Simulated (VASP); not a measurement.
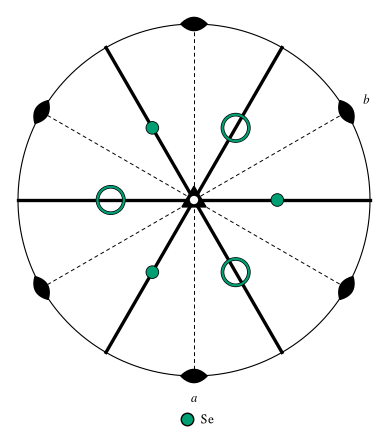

Crystal: TaSe2, the end point of a relaxation with VASP Kohn-Sham DFT of a periodic cell, PW91, VASP PAW PBE potentials, recommended (VASP 6.6.1). Directions from one tantalum atom at (0, 0, 0) to its bonded neighbours, in stereographic projection down c (filled: above the plane of the page or in it, open: below). Geometry calculated from the standardised cell; symmetry tolerance 0.002 Å.

Neighbours are counted up to 3.35 Å for Se. The symmetry elements of the site are drawn in: heavy lines are mirror planes (a heavy rim: a mirror in the plane of the page); lens, triangle, square and hexagon are 2-, 3-, 4- and 6-fold axes, a lens in an open square is −4, a triangle in an open hexagon −6; thin dashed diameters join the ends of axes that lie in the page; a small open circle marks inversion.

```
Ta Se
1.0
     3.50451    0.00000    0.00000
    -1.75226    3.03500    0.00000
     0.00000    0.00000    6.77273
Ta Se
1 2
Direct
  0.00000 0.00000 0.00000
  0.33333 0.66667 0.24481
  0.66667 0.33333 0.75519
```

Question: How many neighbours are there, and at what angles?

Answer: 6: 6 Se at 2.62 Å. Angles between bonds: 84° (6×), 96° (6×), 180° (3×).

Question: What is the site's symmetry in the crystal?

Answer: Point group -3m (D3d), order 12: one threefold axis, three twofold axes, three mirror planes, an inversion centre. In P-3m1 (No. 164) this is Wyckoff position 1a.

Cost: the PW91 cell relaxation behind this (3 atoms in its input) took 7.4 min on one MPI rank of Intel Xeon Platinum 8488C (Sapphire Rapids). Launch command: `mpirun -np 1 vasp_std > vasp.out`. The host was shared with other jobs, which can slow a run.
